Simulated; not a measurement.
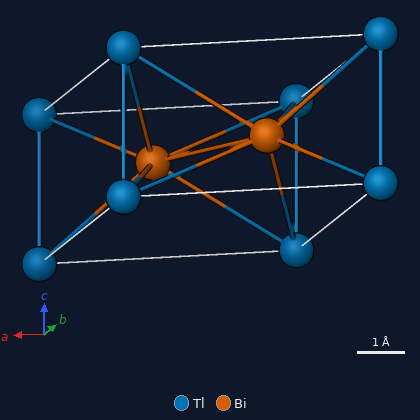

Normal modes of crystalline TlBi₂, space group P6/mmm (No. 191), at the zone centre. The picture is a ball-and-stick view of the cell of the calculation, seen from a free direction.

Theory: DFT PBEsol, scalar-relativistic, plane waves, PAW.

Input file:
```yaml
crystal:
  lattice:
    - [5.6407202853, 0.0, 0.0]
    - [-2.8203601426, 4.8850070627, 0.0]
    - [0.0, 0.0, 3.3345875606]
  atoms:
    - { symbol: Tl, position: [0.0, 0.0, 0.0] }
    - { symbol: Bi, position: [0.6666666667, 0.3333333333, 0.5] }
    - { symbol: Bi, position: [0.3333333333, 0.6666666667, 0.5] }
basis:
  ecutwfc: 420
kpoints:
  mp_grid: { grid: [12, 12, 12] }
hamiltonian:
  xc: pbesol
scf:
  occupations: { method: fermi_dirac, width: 0.15 }
output:
  eigenvalues: true
phonons:
  method: dfpt
  eigenvectors: true
```

Command:
```bash
dft run input.yaml --threads 1 --pin off --max-ram 4096MiB --backend cpu --events-out ev --progress --plain --runs-dir out
```

The frequencies depend somewhat on the k-mesh and the smearing.

Which optical modes does it have, at what frequencies, and is it stable there?

The calculation's cell holds 3 atoms, so there are 6 optical modes, in 4 levels. The optical modes span B₁g + A₂u + E₁u + E₂g. No level is unstable.

```
level  symmetry  frequency (cm⁻¹)         activity
    1       B₁g                27           silent
    2       A₂u                33  infrared-active
    3       E₁u                54  infrared-active
    4       E₂g                77     Raman-active
```

In this calculation the crystal has no gap, so free carriers would screen its infrared response.

The displacement patterns (one member of each degenerate set):

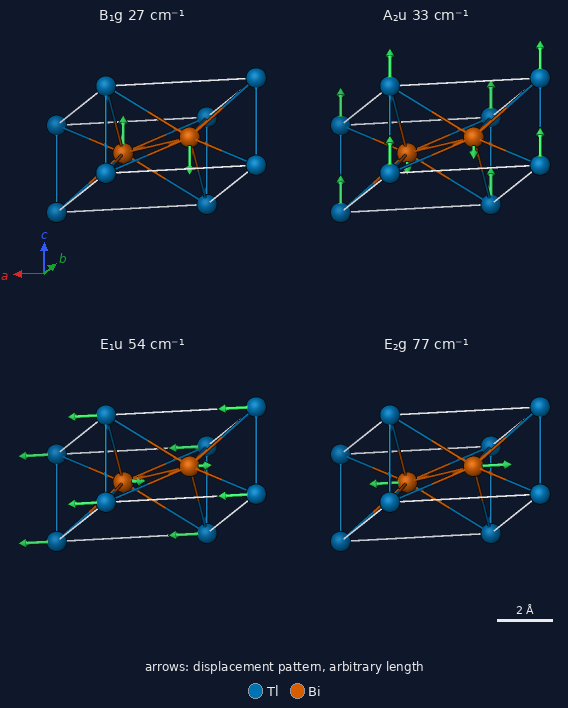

Time and hardware: the PBEsol phonon run behind this took 5.9 min of wall time on one thread of Arm Neoverse V1, with a peak memory of 2.6 GiB. The host was shared, and the program was a development build.
